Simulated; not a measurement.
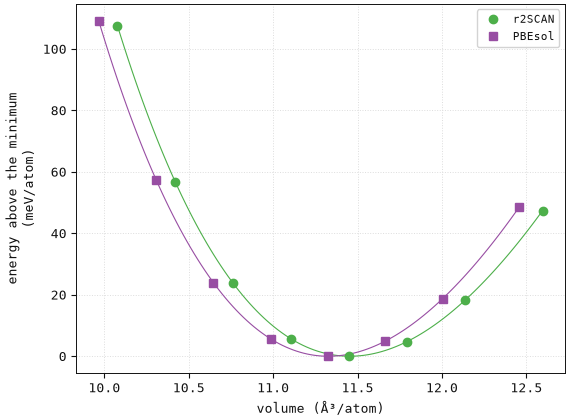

The picture above shows the energy above the minimum against volume, with one curve for each functional, for Cu (space group P6_3/mmc).

How it was computed, with an electronic-structure code: third-order Birch-Murnaghan fit to density functional energies at scaled volumes of the given relaxed cell, shape and atoms relaxed at each volume; energies count from the fitted minimum; plane waves with PAW datasets, Γ-centred k mesh. All runs: no spin polarisation.

```tsv
setting	value
k mesh	18×18×10
occupations	Gaussian
smearing width	0.1 eV
```

Settings that differ: r2SCAN: wave cutoff 500 eV; PBEsol: wave cutoff 420 eV.

### Order the curves by fitted equilibrium volume, smallest first.

PBEsol 11.33, r2SCAN 11.45 Å³/atom.

### Order the curves by fitted bulk modulus, smallest first.

r2SCAN 161, PBEsol 166 GPa.

Run times: 16 of the runs behind this (inputs of 2 atoms) took 5.7 to 46 s of wall time each (median 12 s), on one thread of various AMD EPYC and Intel Xeon processors. The hosts were shared, so the times are rough. The program was a development build.
